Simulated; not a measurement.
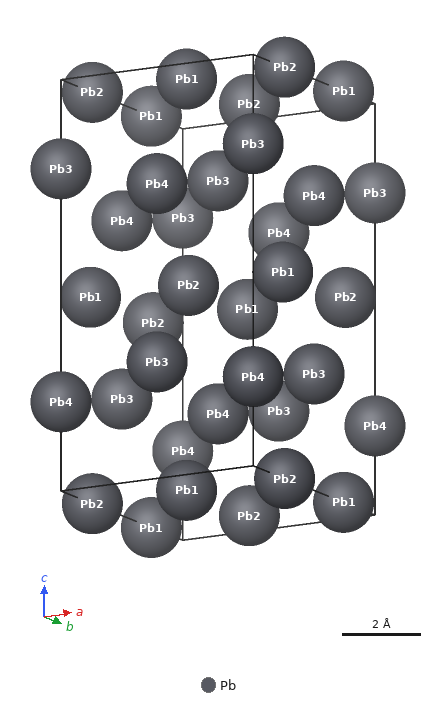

Figure 1. The input geometry of the first run (spheres-only view of the cell 4 times as large as that of the calculation, set on its symmetry axes, seen at an oblique angle; atoms are numbered from 1 in the order of the input).

# Two runs on Pb

System: Pb (4 atoms in the cell).
Method of the first run: DFT PBEsol, scalar-relativistic, plane waves, PAW, no spin polarisation.

The structure was made by swapping elements on the sites of another compound; it need not be a known phase. Text and figures count atoms from 1; the logs count them from 0 in places.

**The input, the first run**
```yaml
crystal:
  lattice:
    - [0.0, 3.1808992653, 5.4614533303]
    - [2.8579224512, 0.0, 5.4614533303]
    - [2.8579224512, 3.1808992653, 0.0]
  atoms:
    - { symbol: Pb, position: [0.7421574957, 0.2578425043, 0.7421574957] }
    - { symbol: Pb, position: [0.2578425043, 0.7421574957, 0.2578425043] }
    - { symbol: Pb, position: [0.7832284186, 0.7832284186, 0.2167715814] }
    - { symbol: Pb, position: [0.2167715814, 0.2167715814, 0.7832284186] }
basis:
  ecutwfc: 420
kpoints:
  mp_grid: { grid: [4, 4, 4] }
hamiltonian:
  xc: pbesol
scf:
  occupations: { method: gaussian, width: 0.1 }
output:
  forces: true
  stress: true
  eigenvalues: true
```

Launched with:
```bash
dft run input.yaml --threads 1 --pin off --max-ram 1331MiB --backend cpu --events-out ev --progress --plain --runs-dir out
```

Hardware: 1 thread of an x86-64 CPU, shared host.

**Output, shortened to warnings, some set-up lines, iterations and results (the first run)**
```
Basis set: ecut = 420 eV, 1949 PW (Γ), exchange–correlation on 90×90×60 points (8 copies of the dense FFT grid, shifted against one another)
Symmetry: 8 space group operations
k-points: 18 of 64
Initial density: superposition of atomic densities (neutral atoms: chi_scale 0, normalization atom), corrected by the library's trained network
[...]
SCF iter   1: F=—  HF=-47017.859759 eV  |F-HF|=—  |Δ(HF+E_count)|=         —  Δρ=2.86e-3  dr2=9.78e-3  ethr=1.77e-3  ⟨swp⟩=9.4  Hψ=3403  notcnv=0  defer=1
SCF iter   2: F=—  HF=-47017.857335 eV  |F-HF|=—  |Δ(HF+E_count)|=   2.42e-3  Δρ=1.40e-3  dr2=2.20e-3  ethr=1.75e-5  ⟨swp⟩=2.4  Hψ=1257  notcnv=0  defer=1
SCF iter   3: F=—  HF=-47017.856669 eV  |F-HF|=—  |Δ(HF+E_count)|=   6.66e-4  Δρ=2.84e-4  dr2=7.51e-5  ethr=3.93e-6  ⟨swp⟩=2.2  Hψ=1068  notcnv=0  defer=1
SCF iter   4: F=—  HF=-47017.856657 eV  |F-HF|=—  |Δ(HF+E_count)|=   1.19e-5  Δρ=5.60e-5  dr2=4.50e-6  ethr=1.34e-7  ⟨swp⟩=2.1  Hψ=768  notcnv=0  defer=1
SCF iter   5: F=—  HF=-47017.856656 eV  |F-HF|=—  |Δ(HF+E_count)|=   5.33e-7  Δρ=1.53e-5  dr2=2.43e-7  ethr=8.04e-9  ⟨swp⟩=2.5  Hψ=1120  notcnv=0  defer=1
SCF iter   6: F=-47017.856656 eV  HF=-47017.856656 eV  |F-HF|=1.68e-9  |Δ(HF+E_count)|=   1.22e-8  Δρ=2.48e-6  dr2=6.24e-9  ethr=1.79e-10  ⟨swp⟩=10.6  Hψ=2972  notcnv=0
SCF 1 converged in 6 iterations: F = -47017.856656 eV  dr2 = 6.24e-9
SCF converged after 6 iterations
Free energy (F): -47017.856656 eV
Harris-Foulkes:  -47017.856656 eV  (|F-HF|=1.68e-9)
Internal energy: -47017.848921 eV  (E = F + TS)
E sigma→0 (E₀):  -47017.852789 eV
Entropy (-TS):   -0.007735 eV (-1.934 meV/atom)
Fermi energy:    14.092902 eV
--- Per-component energies (eV) ---
  E_band       = 5.268734
  E_kinetic    = 1178.044150
  E_local      = -3668.459111  (includes V_loc(G=0)·N_el)
  E_nonlocal   = 1408.424871
  E_hartree    = 1491.098740
  E_xc         = -882.348892
  E_vxc        = -539.836421  (∫ρ·V_xc dr)
  E_paw        = -41030.749947  (= ΣΔE_a)
  E_vpaw       = -1355.105048  (= ΣTr[D̂ρ^β])
  E_aug_tail   = 0.000182  (compensation charges beyond the density's cutoff)
  E_ewald      = -5514.107380
  E_core_change = 0.248466  (= ΣΔE_core)
  E_smearing   = -0.007735  (= −TS)
  E_closure    = -0.000000  (closes the sum)
  Σ components = -47017.856656   (vs F -47017.856656, Δ=0.00e0)
--- Forces (eV/Å), atoms counted from 1 ---
  atom   1  Pb     0.00000000    -1.29223416     0.00000000
  atom   2  Pb     0.00000000     1.29223416     0.00000000
  atom   3  Pb     0.00000000     0.00000000    -1.28332629
  atom   4  Pb     0.00000000     0.00000000     1.28332629
  max |Σ_I F_I| component: 0.00e0 eV/Å
--- Stress (GPa, compression-positive) ---
       19.219487       0.000000       0.000000
        0.000000      17.993902       0.000000
        0.000000       0.000000      19.692197
  P = ⅓ Tr σ = 18.9685 GPa (189.685 kbar)
```

The second run used a changed input.

**The two runs side by side**

```tsv
quantity	the first run	the second run
outcome	converged	converged
free energy per atom (eV)	−11754.4642	−11754.4494
energy per atom, smearing taken to zero (eV)	−11754.4632	−11754.4481
gap on the mesh (eV)	0.00	0.00
pressure (GPa)	18.97	19.28
largest force (eV/Å)	1.292	1.382
SCF iterations	6	6
irreducible k-points	18	171
plane waves at Γ	1949	1949
wall time (shared host)	7.5 s	58 s
```

What was changed in the input?

The change (lines with − go, lines with + come):
```diff
-  mp_grid: { grid: [4, 4, 4] }
+  mp_grid: { grid: [10, 10, 10] }
```

The free energy of the second run is 14.8 meV per atom higher, which measures how much it depends on this numerical setting. The pressure goes from 18.97 to 19.28 GPa. The largest force goes from 1.292 to 1.382 eV/Å. The number of SCF iterations is the same. The irreducible k-points go from 18 to 171.

**Output, shortened to warnings, some set-up lines, iterations and results (the second run)**
```
Basis set: ecut = 420 eV, 1949 PW (Γ), exchange–correlation on 90×90×60 points (8 copies of the dense FFT grid, shifted against one another)
Symmetry: 8 space group operations
k-points: 171 of 1000
Initial density: superposition of atomic densities (neutral atoms: chi_scale 0, normalization atom), corrected by the library's trained network
[...]
SCF iter   1: F=—  HF=-47017.798953 eV  |F-HF|=—  |Δ(HF+E_count)|=         —  Δρ=2.41e-3  dr2=4.86e-3  ethr=1.77e-3  ⟨swp⟩=9.0  Hψ=32084  notcnv=0  defer=10
SCF iter   2: F=—  HF=-47017.798064 eV  |F-HF|=—  |Δ(HF+E_count)|=   8.90e-4  Δρ=1.23e-3  dr2=1.41e-3  ethr=8.68e-6  ⟨swp⟩=2.5  Hψ=12021  notcnv=0  defer=14
SCF iter   3: F=—  HF=-47017.797619 eV  |F-HF|=—  |Δ(HF+E_count)|=   4.45e-4  Δρ=2.12e-4  dr2=5.16e-5  ethr=2.52e-6  ⟨swp⟩=2.0  Hψ=10307  notcnv=0  defer=14
SCF iter   4: F=—  HF=-47017.797620 eV  |F-HF|=—  |Δ(HF+E_count)|=   1.67e-6  Δρ=5.53e-5  dr2=5.82e-6  ethr=9.21e-8  ⟨swp⟩=2.0  Hψ=6993  notcnv=0  defer=14
SCF iter   5: F=—  HF=-47017.797619 eV  |F-HF|=—  |Δ(HF+E_count)|=   1.27e-6  Δρ=1.63e-5  dr2=3.51e-7  ethr=1.04e-8  ⟨swp⟩=2.1  Hψ=7341  notcnv=0  defer=14
SCF iter   6: F=-47017.797619 eV  HF=-47017.797619 eV  |F-HF|=2.87e-9  |Δ(HF+E_count)|=   1.98e-8  Δρ=3.71e-6  dr2=1.36e-8  ethr=1.79e-10  ⟨swp⟩=10.5  Hψ=30574  notcnv=0
SCF 1 converged in 6 iterations: F = -47017.797619 eV  dr2 = 1.36e-8
SCF converged after 6 iterations
Free energy (F): -47017.797619 eV
Harris-Foulkes:  -47017.797619 eV  (|F-HF|=2.87e-9)
Internal energy: -47017.786847 eV  (E = F + TS)
E sigma→0 (E₀):  -47017.792233 eV
Entropy (-TS):   -0.010772 eV (-2.693 meV/atom)
Fermi energy:    13.975444 eV
--- Per-component energies (eV) ---
  E_band       = 5.836337
  E_kinetic    = 1178.478888
  E_local      = -3669.154432  (includes V_loc(G=0)·N_el)
  E_nonlocal   = 1408.255751
  E_hartree    = 1491.587067
  E_xc         = -882.533335
  E_vxc        = -540.066918  (∫ρ·V_xc dr)
  E_paw        = -41030.562054  (= ΣΔE_a)
  E_vpaw       = -1354.851309  (= ΣTr[D̂ρ^β])
  E_aug_tail   = 0.000182  (compensation charges beyond the density's cutoff)
  E_ewald      = -5514.107380
  E_core_change = 0.248466  (= ΣΔE_core)
  E_smearing   = -0.010772  (= −TS)
  E_closure    = -0.000000  (closes the sum)
  Σ components = -47017.797619   (vs F -47017.797619, Δ=0.00e0)
--- Forces (eV/Å), atoms counted from 1 ---
  atom   1  Pb     0.00000000    -1.26998636     0.00000000
  atom   2  Pb     0.00000000     1.26998636     0.00000000
  atom   3  Pb     0.00000000     0.00000000    -1.38206963
  atom   4  Pb     0.00000000     0.00000000     1.38206963
  max |Σ_I F_I| component: 0.00e0 eV/Å
--- Stress (GPa, compression-positive) ---
       20.994618       0.000000       0.000000
        0.000000      15.961777       0.000000
        0.000000       0.000000      20.893443
  P = ⅓ Tr σ = 19.2833 GPa (192.833 kbar)
```

For both runs: Spin–orbit coupling is left out, which matters for Pb. For the first run: The cell is under a pressure of 19.0 GPa at this level, so it is not at its volume of zero pressure. For the second run: The cell is under a pressure of 19.3 GPa at this level, so it is not at its volume of zero pressure.
